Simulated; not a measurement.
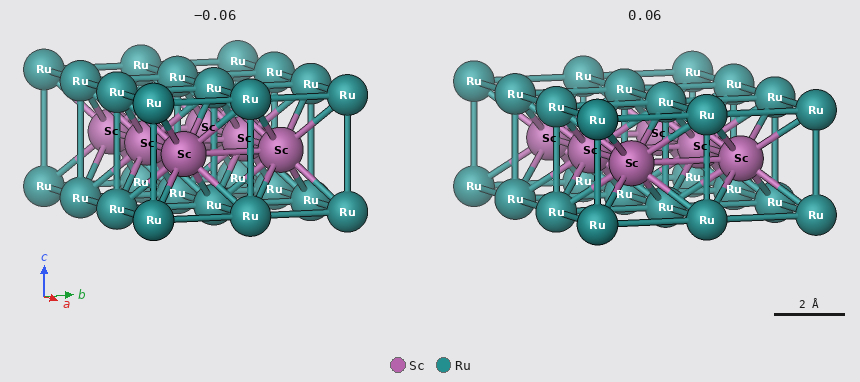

Crystalline ScRu (set up in Pm-3m), under biaxial strain in the a–b plane (c relaxed, atoms fixed by symmetry), with energies (extrapolated to zero smearing) counted from the relaxed crystal, which is the row at zero. The picture shows the first and the last member. The picture is a ball-and-stick view of the cell of the calculation, repeated 3 × 2 × 1 with one cell outlined, seen slightly off an axis.

Computed with an electronic-structure code: DFT PBEsol, scalar-relativistic, plane waves, PAW. (plane-wave cutoff 420 eV; k-point mesh 14 × 14 × 14; occupations gaussian; smearing width 0.1 eV; no spin polarisation; force threshold 0.008 eV/Å)

```json
{"strain": "−0.06", "energy (meV/atom)": "106.00", "a (Å)": "2.977", "c (Å)": "3.379"}
{"strain": "−0.04", "energy (meV/atom)": "46.91", "a (Å)": "3.040", "c (Å)": "3.288"}
{"strain": "−0.02", "energy (meV/atom)": "?", "a (Å)": "?", "c (Å)": "?"}
{"strain": "0.0", "energy (meV/atom)": "0.00", "a (Å)": "3.167", "c (Å)": "3.167"}
{"strain": "0.02", "energy (meV/atom)": "10.97", "a (Å)": "3.230", "c (Å)": "3.120"}
{"strain": "0.04", "energy (meV/atom)": "41.96", "a (Å)": "3.293", "c (Å)": "3.078"}
{"strain": "0.06", "energy (meV/atom)": "90.45", "a (Å)": "3.357", "c (Å)": "3.040"}
```

Q: Fill in the missing row.

A: A parabola through three neighbouring rows (−0.06, −0.04, 0.0) gives, with Lagrange weights, (−0.3333)(106.00) + (1.0000)(46.91) + (0.3333)(0.00) = 11.58 meV/atom. The calculation gives 11.45 meV/atom (a = 3.103 Å, c = 3.222 Å). The estimate is 0.13 meV/atom too high. From the first member to the last: Ru–Ru 2.977 → 3.357 Å, Sc–Sc 2.977 → 3.357 Å, Ru–Ru 3.379 → 3.040 Å.

The whole series:

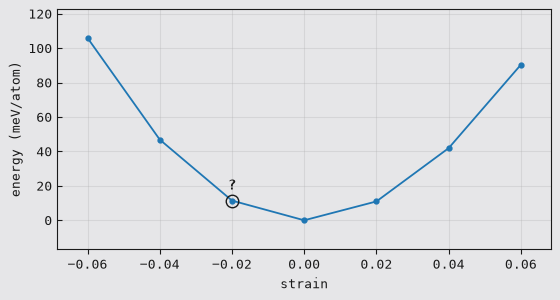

Wall time of the runs with 2 atoms in the input, where recorded: PBEsol single point, 3.5 s; PBEsol cell relaxation (6 runs), 30 to 36 s each. They ran on one thread (processor not recorded). This isn't a like-for-like benchmark. The program was a development build.
